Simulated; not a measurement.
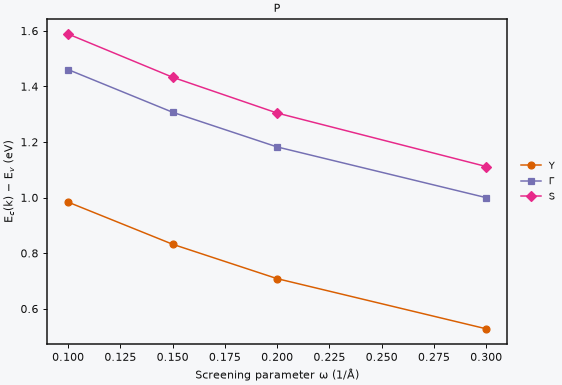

Lowest conduction level at each named k point, counted from the valence-band top at Y. In reduced coordinates of the cell that was run, Y is (−0.5, 0.5, 0) and S is (0, 0.5, 0).

System: P, space group Cmce, 4 atoms in the primitive cell; a = 5.71 Å, b = 5.71 Å, c = 4.54 Å, α = 90.00°, β = 90.00°, γ = 146.44°. The screening parameter of a hybrid of HSE form with 25 % short-range exact exchange is varied; a larger ω cuts the exact exchange off at shorter range. Level of theory: built-in PAW, no spin polarisation, no spin-orbit coupling, 4×4×3 k mesh, 420 eV cutoff, Fermi-Dirac smearing of 0.05 eV.

### How does each level move from ω = 0.1 Å⁻¹ to ω = 0.3 Å⁻¹?

Y falls by 0.45 eV, Γ falls by 0.46 eV and S falls by 0.48 eV.

### Which of these conduction levels is lowest, and does that change?

The lowest is the one at Y, over the whole range, so among these points the gap stays direct.

The values:
| screening | Y (eV) | Γ (eV) | S (eV) |
| --- | --- | --- | --- |
| ω = 0.1 Å⁻¹ | 0.98 | 1.46 | 1.59 |
| ω = 0.15 Å⁻¹ | 0.83 | 1.31 | 1.43 |
| ω = 0.2 Å⁻¹ | 0.71 | 1.18 | 1.30 |
| ω = 0.3 Å⁻¹ | 0.53 | 1.00 | 1.11 |

The k mesh is coarse, so the values aren't converged, least of all with exact exchange. The PAW data sets were made with another functional. A mesh with an odd division misses points of the zone boundary, where a smaller gap can lie.

Timing: 4 timed runs behind this (inputs of 4 atoms) took 24 to 27 s of wall time each, on 2 threads of Intel Xeon at 2.7 GHz. Launch command: `dft run input.yaml --threads 2 --pin off --max-ram 5632MiB --backend cpu --events-out ev --progress --plain --runs-dir out`. The hosts were shared with other jobs. The program was a development build.
